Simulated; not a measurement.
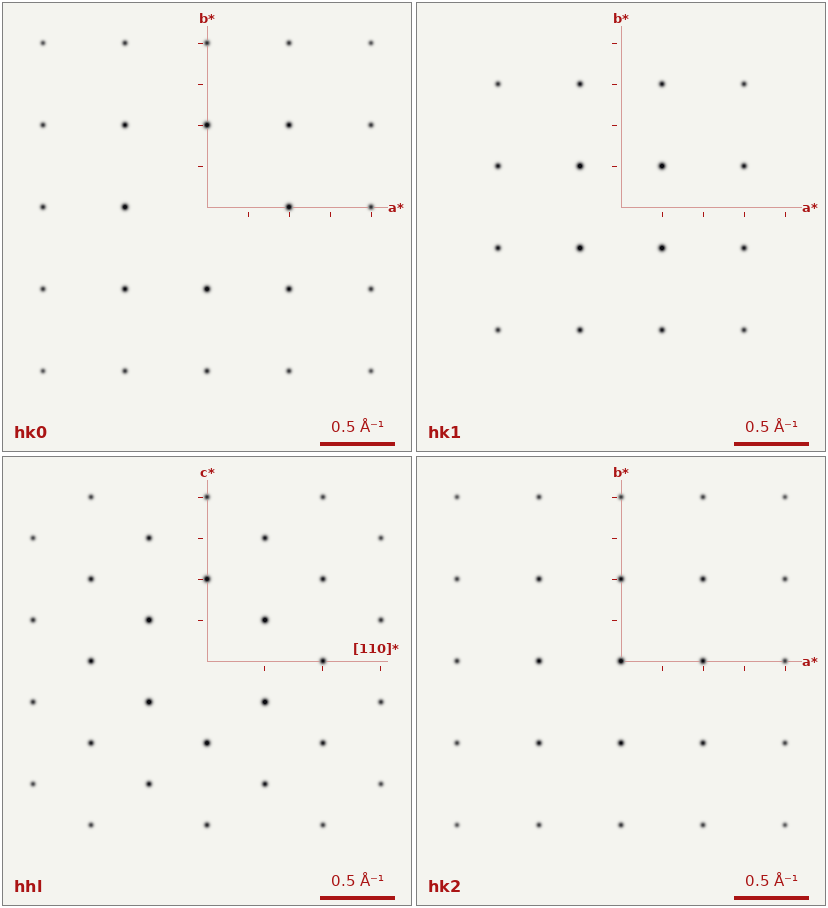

Four undistorted layers of reciprocal space, calculated for a single crystal (X-rays, kinematic |F|², B = 0.5 Å²). Tick marks count the reciprocal lattice steps of the conventional cell along each axis.

The compound is Co. Structure: the input geometry of an electronic-structure calculation (not necessarily at equilibrium).

Read the reciprocal cell and give the direct cell.

a* = 0.280, b* = 0.280, c* = 0.280 Å⁻¹; the cell is cubic with a = 3.57 Å.

Which reflection conditions do the layers show?

Reflections are present only under these conditions. hkl: h + k = 2n, h + l = 2n; hk0: h = 2n, k = 2n; hhl: h + l = 2n; h00: h = 2n. The lattice is face-centred (F).

Which space groups fit?

The intensities have Laue symmetry m-3m (the hk0 layer shows 4mm, hk1 shows 4mm). With these conditions the candidates are F432 (No. 209), F-43m (No. 216), Fm-3m (No. 225). Diffraction geometry alone does not choose among them; the structure has Fm-3m.

Cost: the run behind this (2 atoms in its input) took 7.5 s (wall time) on 2 threads (processor not recorded). The program was a development build.
